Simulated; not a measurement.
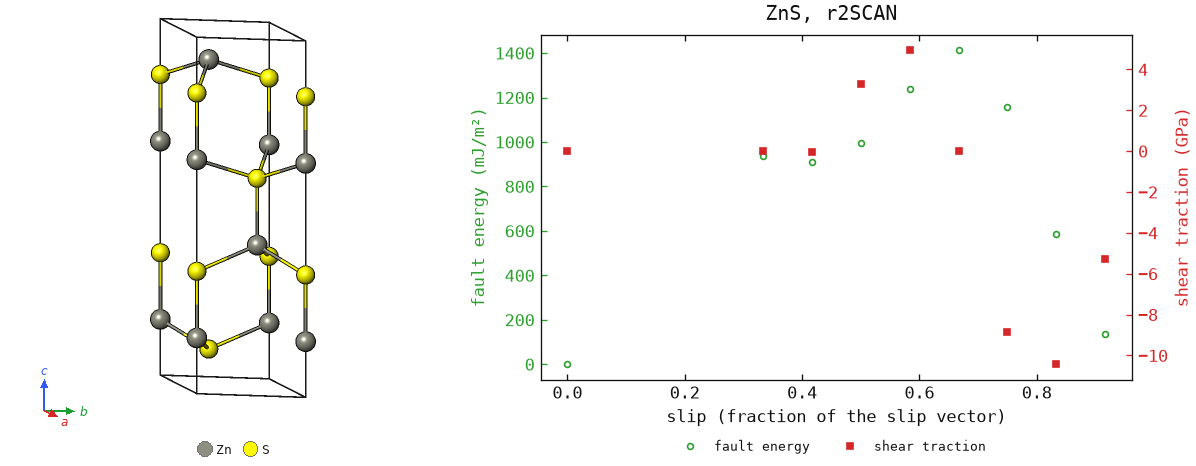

Plotted: fault energy and shear traction against slip for ZnS, space group P6_3mc (No. 186). The cell is drawn beside the plot.

Structure:
```yaml
crystal:
  lattice:
    - [-3.80874, 0.00000, 0.00000]
    - [-1.90437, -3.29846, 0.00000]
    - [0.00000, 0.00000, 12.46647]
  atoms:
    - { symbol: Zn, position: [0.00000, 0.00000, 0.65626] }
    - { symbol: Zn, position: [0.00000, 0.00000, 0.15626] }
    - { symbol: Zn, position: [0.33333, 0.33333, 0.90622] }
    - { symbol: Zn, position: [0.66667, 0.66667, 0.40622] }
    - { symbol: S, position: [0.00000, 0.00000, 0.84339] }
    - { symbol: S, position: [0.00000, 0.00000, 0.34339] }
    - { symbol: S, position: [0.33333, 0.33333, 0.09373] }
    - { symbol: S, position: [0.66667, 0.66667, 0.59373] }
```

Computed with an electronic-structure code: rigid slide of a crystal across a plane by tilting cell vector c, one fault a cell, unrelaxed, by plane-wave density functional theory with PAW datasets, free energies less that of the undisturbed cell; scalar-relativistic. Level: r2SCAN, no spin polarisation.

| setting | value |
| --- | --- |
| wave cutoff | 500 eV |
| k mesh | 7×7×2 |
| occupations | Gaussian |
| smearing width | 0.05 eV |
| k shift | (0, 0, 0) (mesh steps) |
| start | relaxed |
| height of the cut | 0 (fraction of cell vector c) |
| slip vector | (1, 1) (multiples of cell vectors a and b) |

The points at slip 0.0833, 0.1667 and 0.2500 are left out of the plot. What values does the calculation give there?

```tsv
slip (fraction of the slip vector)	fault energy (mJ/m²)	shear traction (GPa)
0.0833	120.5	4.37
0.1667	458.6	7.29
0.2500	815.9	4.72
```

Limits of the calculation: odd k mesh can miss points on the zone edge.

Time and hardware: 12 of the runs behind this (r2SCAN single point; inputs of 8 atoms) took 13 to 25 s of wall time each (median 23 s), on 2 threads of Arm Neoverse V2. Launch command: `dft run input.yaml --threads 2 --pin off --max-ram 5120MiB --backend cpu --events-out ev --progress --plain --runs-dir out`. The hosts were shared, so the times are rough. The program was a development build.
